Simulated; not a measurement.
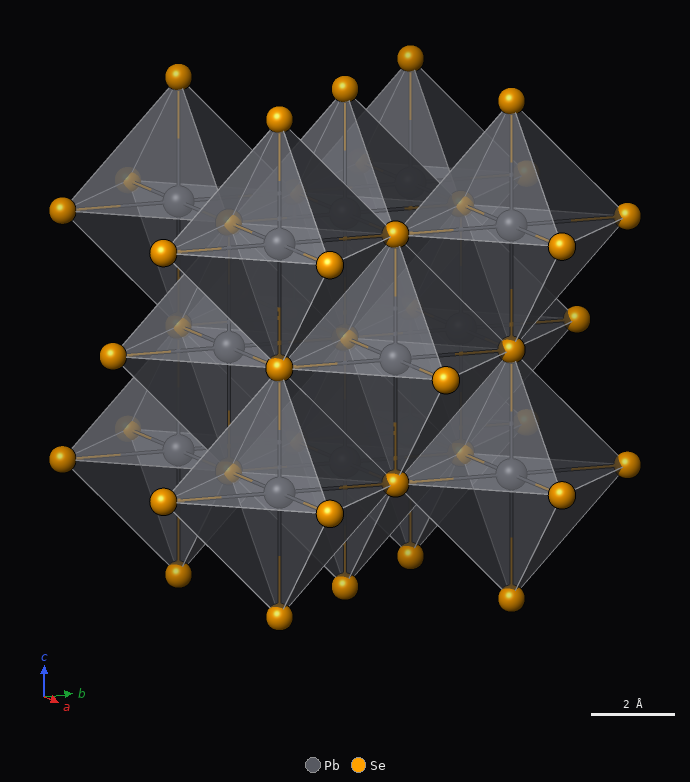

*The input geometry (polyhedral view of the cell 4 times as large as that of the calculation, set on its symmetry axes, seen slightly off an axis; polyhedra are completed across the faces of the cell). An atom can appear more than once, as a periodic image.*

Run report: PbSe, single-point calculation

- system: PbSe (2 atoms in the cell)
- method: DFT, r2SCAN, plane waves, PAW, no spin polarisation

The structure derives from an entry of the Crystallography Open Database.

### Output
```
Pb: output.efg is read without spin–orbit coupling, which moves field gradients at and beside such atoms by some per cent and up to a factor of two; PAW files take it under magnetization.noncollinear and magnetization.spin_orbit
Engine: dft, x86_64-unknown-linux-gnu
Pseudopotentials: kind: paw
Pseudopotential: Pb, paw, valence charge 14, recommended cutoff 500 eV (meta_gga), Pb.paw
Pseudopotential: Se, paw, valence charge 16, recommended cutoff 500 eV (meta_gga), Se.paw
Functional definition: r2SCAN
  parameter k0 = 0.174
  parameter k1 = 0.065
  parameter a1 = 4.9479
  exchange = r2scan_x(k0 = k0, k1 = k1, a1 = a1)
  correlation = r2scan_c
Crystal: 2 atoms, lattice volume = 57.426 Å³
Basis set: ecut = 500 eV, 1459 PW (Γ), exchange–correlation on 128×128×128 points (64 copies of the dense FFT grid, shifted against one another)
Bands: 19, of which v1, the nominal top of the filled ones, is band 15 counted from 1 (14 counted from 0)
Symmetry: 48 space group operations
Space group: Fm-3m (ITA 225), of the structure as read, at distance tolerance 3.9e-5 Å
k-points: 35 of 729
Non-local potential: Pb, projectors of the file, l = 0: 2, l = 1: 2, l = 2: 2, l = 3: 2
Non-local potential: Se, projectors of the file, l = 0: 2, l = 1: 2, l = 2: 3, l = 3: 1
PAW form: soft (Blöchl's): semilocal exchange-correlation on the pseudo side does not see the compensation charge
PAW frozen core: Pb, regenerated for the run's functional (the file was generated under x = pbe(κ = 0.804, μ = 0.2195149727645171), c = pbe(β = 0.06672455060314922))
PAW frozen core: Se, regenerated for the run's functional (the file was generated under x = pbe(κ = 0.804, μ = 0.2195149727645171), c = pbe(β = 0.06672455060314922))
PAW one-centre angular grid: Pb, 590 points (default); XC on 160 Gauss nodes
PAW one-centre angular grid: Se, 590 points (default); XC on 160 Gauss nodes
Initial density: superposition of atomic densities (chi_scale 0, normalization cell)
Initial wavefunctions: pseudopotential atomic-orbital guess
Functional: x = r2scan, c = r2scan; τ floored in thin density (d = 2e-4 eV/Å³)
SCF iter   1: F=—  HF=-17400.602328 eV  |F-HF|=—  |Δ(HF+E_count)|=         —  Δρ=3.05e-2  dr2=1.17e0  dr2_τ=2.19e-2  ethr=3.10e-3  ⟨swp⟩=6.3  Hψ=3173  notcnv=0
preconditioner: auto → none  [insulator: Δε(μ)=1.145 eV  Ē_g=15.864 eV  σ=0.010 eV  W_gap=1.00  n_scr=14 (ndim 8)  ℏωp=21.9 eV  f_vac=0.000  D(μ)=0.00/eV (n_scr^D=0)  ε∞_Penn≈2.9]
SCF iter   2: F=—  HF=-17400.333826 eV  |F-HF|=—  |Δ(HF+E_count)|=   2.69e-1  Δρ=1.22e-2  dr2=8.37e-2  dr2_τ=1.77e-2  ethr=3.10e-3  ⟨swp⟩=3.0  Hψ=1359  notcnv=0
SCF iter   3: F=—  HF=-17400.321022 eV  |F-HF|=—  |Δ(HF+E_count)|=   1.28e-2  Δρ=5.17e-3  dr2=1.37e-2  dr2_τ=3.60e-4  ethr=2.79e-4  ⟨swp⟩=3.0  Hψ=1670  notcnv=0
SCF iter   4: F=—  HF=-17400.326136 eV  |F-HF|=—  |Δ(HF+E_count)|=   5.11e-3  Δρ=1.31e-3  dr2=6.53e-4  dr2_τ=2.48e-5  ethr=4.58e-5  ⟨swp⟩=2.0  Hψ=999  notcnv=0
SCF iter   5: F=—  HF=-17400.326451 eV  |F-HF|=—  |Δ(HF+E_count)|=   3.15e-4  Δρ=1.50e-4  dr2=9.97e-6  dr2_τ=5.61e-7  ethr=2.18e-6  ⟨swp⟩=2.0  Hψ=1330  notcnv=0
SCF iter   6: F=—  HF=-17400.326458 eV  |F-HF|=—  |Δ(HF+E_count)|=   7.30e-6  Δρ=3.04e-5  dr2=2.45e-7  dr2_τ=2.21e-8  ethr=3.32e-8  ⟨swp⟩=2.0  Hψ=1012  notcnv=0
SCF iter   7: F=-17400.326459 eV  HF=-17400.326459 eV  |F-HF|=3.55e-9  |Δ(HF+E_count)|=   2.84e-7  Δρ=5.12e-6  dr2=2.25e-8  dr2_τ=6.31e-10  ethr=3.33e-10  ⟨swp⟩=10.1  Hψ=5128  notcnv=0
SCF 1 converged in 7 iterations: F = -17400.326459 eV  dr2 = 2.25e-8
  greatest PAW one-centre occupation: 1.000 electrons in one spin orbital (limit 2), on the Se atom at site 1 (counted from 0), in its partial waves of l = 2
NSCF: frozen V_eff on 36 k-points
SCF converged after 7 iterations
Free energy (F): -17400.326459 eV
Harris-Foulkes:  -17400.326459 eV  (|F-HF|=3.55e-9)
Internal energy: -17400.326459 eV  (E = F + TS)
E sigma→0 (E₀):  -17400.326459 eV
Fermi energy:    9.175731 eV
--- Per-component energies (eV) ---
  E_band       = -447.018072
  E_kinetic    = 405.955555
  E_local      = -3533.535407  (includes V_loc(G=0)·N_el)
  E_nonlocal   = -244.746752
  E_hartree    = 1646.762479
  E_xc         = -307.607157
  E_vxc        = -251.863354  (∫ρ·V_xc dr)
  E_paw        = -12356.123760  (= ΣΔE_a)
  E_vpaw       = -132.012749  (= ΣTr[D̂ρ^β])
  E_aug_tail   = -0.000181  (compensation charges beyond the density's cutoff)
  E_vtau       = 15.664763  (kinetic-family band-sum trace: ∫τ·v_τ [+ j·A + Jᵃ·Aᵃ] dr)
  E_ewald      = -3010.231968
  E_core_change = -0.799268  (= ΣΔE_core)
  E_smearing   = -0.000000  (= −TS)
  E_closure    = 0.000000  (closes the sum)
  Σ components = -17400.326459   (vs F -17400.326459, Δ=0.00e0)
--- Forces (eV/Å), atoms counted from 1 ---
  atom   1  Pb    -0.00000000     0.00000000    -0.00000000
  atom   2  Se     0.00000000    -0.00000000    -0.00000000
  max |Σ_I F_I| component: 2.07e-30 eV/Å
--- Stress (GPa, compression-positive) ---
        1.416921       0.000000       0.000000
        0.000000       1.416921       0.000000
       -0.000000       0.000000       1.416921
  P = ⅓ Tr σ = 1.4169 GPa (14.169 kbar)
--- PAW observables at the nuclei: V_zz in 10²¹ V/m², potentials from the cell's mean, atoms counted from 1 ---
  atom   1  Pb V_zz =    -0.000000   η = 0.0000   by run symmetry: forbidden
            electrostatic potential = -17478.913915 V   contact ρ = 16525699.971810 e/Å³
  atom   2  Se V_zz =    +0.000000   η = 0.0000   by run symmetry: forbidden
            electrostatic potential = -4713.344340 V   contact ρ = 262660.388087 e/Å³
--- Band table (eV; the first three rows and the last of 35) ---
  k-point 0: bands = ["-39.1669", "-39.1669", "-39.1633", "-39.1633", "-39.1633", "-8.6569", "-8.6569", "-8.6569", "-8.6490", "-8.6490", "-5.2790", "2.5205", "6.8286", "6.8286", "6.8286", "13.8923", "13.8923", "13.8923", "15.8166"]
  k-point 1: bands = ["-39.1669", "-39.1669", "-39.1633", "-39.1633", "-39.1633", "-8.6564", "-8.6557", "-8.6557", "-8.6496", "-8.6496", "-5.1819", "2.1623", "6.8632", "6.8632", "7.0939", "12.9933", "13.3140", "13.3140", "15.6355"]
  k-point 2: bands = ["-39.1669", "-39.1669", "-39.1633", "-39.1633", "-39.1633", "-8.6617", "-8.6617", "-8.6554", "-8.6418", "-8.6418", "-4.9097", "1.3488", "6.9641", "6.9641", "7.6505", "11.6132", "12.2765", "12.2765", "15.7008"]
  k-point 34: bands = ["-39.1669", "-39.1669", "-39.1633", "-39.1633", "-39.1632", "-8.7457", "-8.6520", "-8.6497", "-8.6381", "-8.6144", "-3.7924", "0.5952", "4.5619", "4.6647", "7.8684", "11.0913", "13.9370", "14.1728", "16.5778"]
```

### File rho_z.tsv
```
# z_ang	rho[e/angstrom^3]
# format = dft-planar-average/11
# lattice	0.000000000	3.062150000	3.062150000
# lattice	3.062150000	0.000000000	3.062150000
# lattice	3.062150000	3.062150000	0.000000000
# sites	2
# site	82	0.000000000	0.000000000	0.000000000
# site	34	3.062150000	3.062150000	3.062150000
0.000000	7.123430e-1
0.135329	6.898573e-1
0.270658	6.287260e-1
0.405988	5.440753e-1
0.541317	4.529909e-1
0.676646	3.694974e-1
0.811975	3.030607e-1
0.947304	2.588391e-1
1.082634	2.367635e-1
1.217963	2.353545e-1
1.353292	2.586430e-1
1.488621	3.187087e-1
1.623950	4.364746e-1
1.759279	6.319993e-1
1.894609	8.908401e-1
2.029938	1.130952e0
2.165267	1.231227e0
2.300596	1.130952e0
2.435925	8.908401e-1
2.571255	6.319993e-1
2.706584	4.364746e-1
2.841913	3.187087e-1
2.977242	2.586430e-1
3.112571	2.353545e-1
3.247901	2.367635e-1
3.383230	2.588391e-1
3.518559	3.030607e-1
3.653888	3.694974e-1
3.789217	4.529909e-1
3.924546	5.440753e-1
4.059876	6.287260e-1
4.195205	6.898573e-1
```

### File v_z.tsv
```
# z_ang	v_es[eV]	v_tot[eV]
# format = dft-planar-average/11
# xc	r2scan
# density_cutoff_ev	2000
# datasets	Pb=:simpson_from_first_knot:soft:shift=0	Se=:simpson_from_first_knot:soft:shift=0
# lattice	0.000000000	3.062150000	3.062150000
# lattice	3.062150000	0.000000000	3.062150000
# lattice	3.062150000	3.062150000	0.000000000
# sites	2
# site	82	0.000000000	0.000000000	0.000000000
# site	34	3.062150000	3.062150000	3.062150000
0.000000	2.472150e0	-8.267732e0
0.135329	2.521799e0	-8.211223e0
0.270658	2.686986e0	-7.993620e0
0.405988	3.007628e0	-7.543265e0
0.541317	3.531728e0	-6.840609e0
0.676646	4.288215e0	-5.882421e0
0.811975	5.250560e0	-4.714319e0
0.947304	6.253580e0	-3.551460e0
1.082634	7.016878e0	-2.683175e0
1.217963	7.384853e0	-2.269005e0
1.353292	7.435459e0	-2.253434e0
1.488621	7.392624e0	-2.354741e0
1.623950	7.416026e0	-2.387489e0
1.759279	7.482012e0	-2.431167e0
1.894609	7.541673e0	-2.507302e0
2.029938	7.581931e0	-2.558835e0
2.165267	7.595812e0	-2.575306e0
2.300596	7.581931e0	-2.558835e0
2.435925	7.541673e0	-2.507302e0
2.571255	7.482012e0	-2.431167e0
2.706584	7.416026e0	-2.387489e0
2.841913	7.392624e0	-2.354741e0
2.977242	7.435459e0	-2.253434e0
3.112571	7.384853e0	-2.269005e0
3.247901	7.016878e0	-2.683175e0
3.383230	6.253580e0	-3.551460e0
3.518559	5.250560e0	-4.714319e0
3.653888	4.288215e0	-5.882421e0
3.789217	3.531728e0	-6.840609e0
3.924546	3.007628e0	-7.543265e0
4.059876	2.686986e0	-7.993620e0
4.195205	2.521799e0	-8.211223e0
```

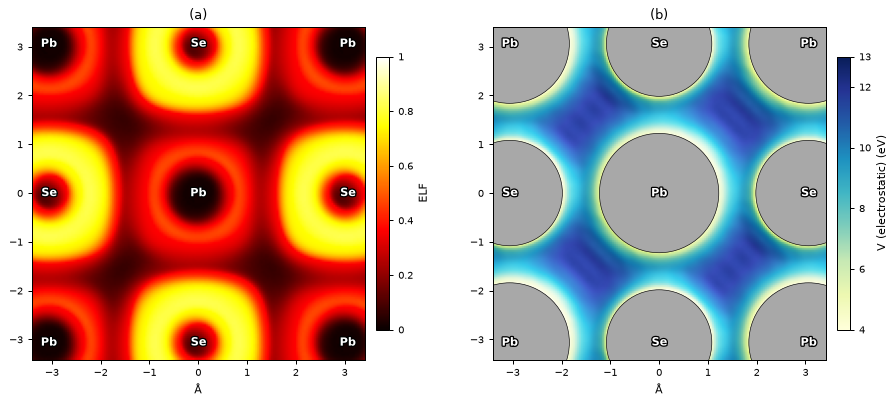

*(a) electron localisation function; (b) electrostatic potential (local pseudopotential plus Hartree) felt by an electron on the (010) plane of the conventional cell. Grey discs, where drawn, cover atomic cores.*

Pb–Se (3.06 Å): the ELF peaks at about 0.80 in the valence shell of Se, 0.9 Å from its nucleus, and drops to about 0.25 between the two atoms. Outside the cores the potential energy rises away from the atoms and is highest about 2.0 Å from the nearest atoms; outside the discs it spans about 8 eV, and its zero is arbitrary. In a PAW calculation such maps are meaningful between the atoms, not at the nuclei.

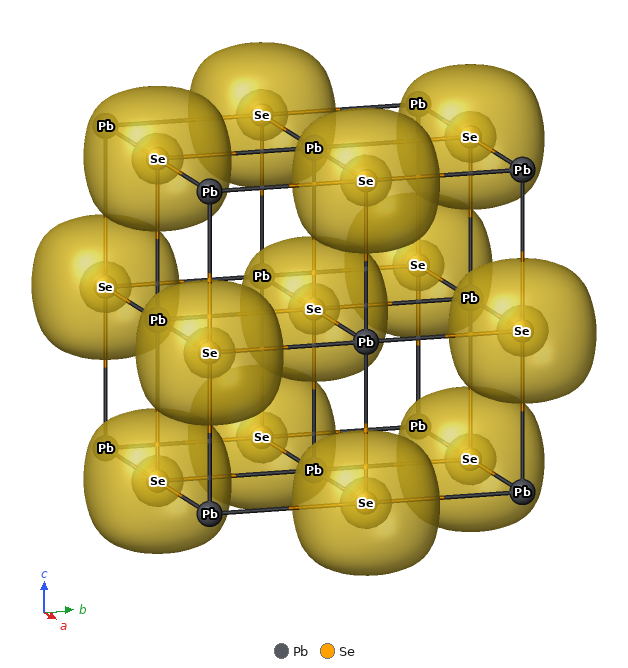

*Isosurface of the electron localisation function at 0.55 (yellow), seen slightly off an axis. Only the valence region is drawn (cores and ρ < 0.01 e/Å³ removed). Sticks mark near contacts. The outline is the cell set on symmetry axes.*

Values along some short contacts: Pb–Se (3.06 Å): the ELF peaks at about 0.80 in the valence shell of Se, 0.9 Å from its nucleus, and drops to about 0.25 between the two atoms.

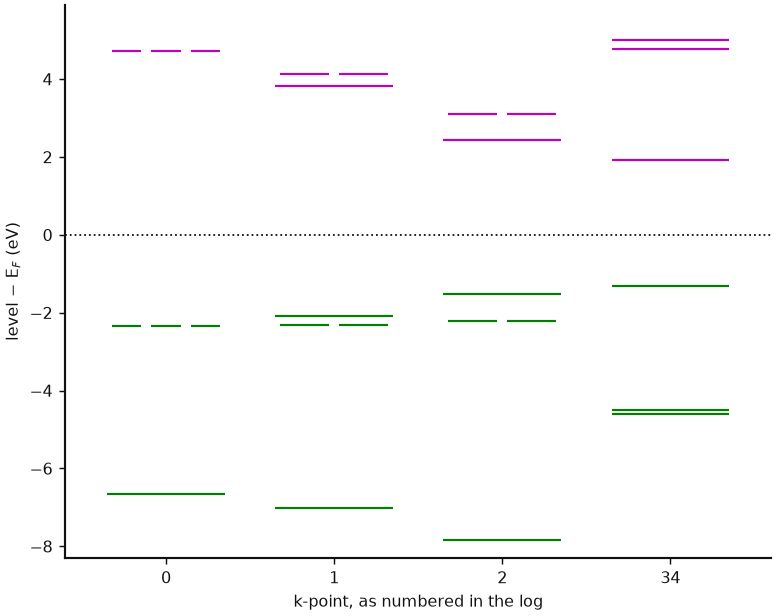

*Kohn–Sham levels near the Fermi level (dotted) at the few k-points that the log prints; levels within 0.02 eV of each other stand side by side.*

Among these points the highest filled and lowest empty levels are 3.22 eV apart; the gap on the full mesh, 0.89 eV, has an edge at a point that isn't printed.

The run was set up as follows.

### Input file
```yaml
crystal:
  lattice:
    - [0.0, 3.06215, 3.06215]
    - [3.06215, 0.0, 3.06215]
    - [3.06215, 3.06215, 0.0]
  atoms:
    - { symbol: Pb, position: [0.0, 0.0, 0.0] }
    - { symbol: Se, position: [0.5, 0.5, 0.5] }
kpoints:
  mp_grid: { grid: [9, 9, 9] }
  band_path:
    path:
      - [0.0, 0.0, 0.0]
      - [0.5, 0.0, 0.5]
      - [0.625, 0.25, 0.625]
      - [0.375, 0.375, 0.75]
      - [0.0, 0.0, 0.0]
      - [0.5, 0.5, 0.5]
      - [0.5, 0.25, 0.75]
      - [0.5, 0.0, 0.5]
    npoints: 5
scf:
  occupations: { method: fermi_dirac, width: 0.01 }
  initial_density: { chi_scale: 0.0 }
hamiltonian:
  xc: r2scan
  pseudopotentials: { kind: paw }
output:
  forces: true
  stress: true
  eigenvalues: true
  efg: { contact_densities: true }
  write_density: true
  write_potential: true
  elf: true
  volumetric_format: npy
accuracy: medium
```

Run as:
```bash
dft run input.yaml --threads 1 --pin off --max-ram 2048MiB --backend cpu --events-out ev --progress --plain --runs-dir out
```

### Results in brief

| quantity | value |
| --- | --- |
| outcome | converged |
| space group (tolerance 0.01 Å) | Fm-3m (225) |
| electrons treated | 30 |
| free energy | −17400.3265 eV |
| Fermi energy | 9.176 eV |
| gap on the k-point mesh | 0.89 eV |
| pressure | 1.42 GPa |
| largest force (length of the vector) | under 0.001 eV/Å |
| hardware | 1 thread of AMD EPYC (Zen 3), 32 GiB of memory available, shared host |
| wall time | 11 s |
| peak memory | 0.57 GiB |

### Remarks

Settings noted for this run: accuracy = "medium", scf.initial_density.chi_scale = 0.0. Warnings of the run: the field gradients leave out spin–orbit coupling. Spin–orbit coupling is left out, which matters for Pb.
